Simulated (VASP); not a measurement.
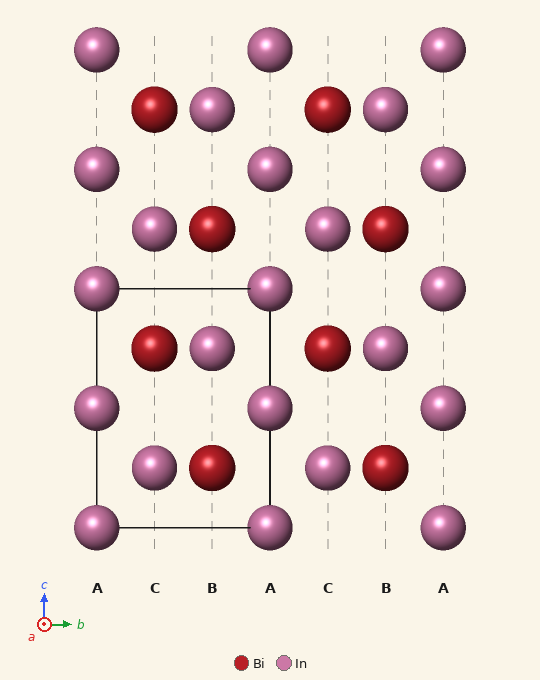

Projection along an edge of the hexagonal mesh, stacking direction c upwards. The dashed lines mark the three columns A (0, 0), B (1/3, 2/3) and C (2/3, 1/3). The sequence starts with the first layer at or above the cell's origin.

The compound is In2Bi, taken as an entry of the Crystallography Open Database, as set up for an electronic-structure calculation.

Q: Give the sequence of layers in one repeat, with element and column.

A: In(A) – Bi(B)+In(C) – In(A) – In(B)+Bi(C) (four layers in 6.54 Å).

The PBE single point behind this (6 atoms in its input) needed 3.6 min of wall time on one MPI rank of AMD EPYC 7R43 (Zen 3). Command: `mpirun -np 1 vasp_std > vasp.out`. The host was shared with other jobs, which can slow a run.
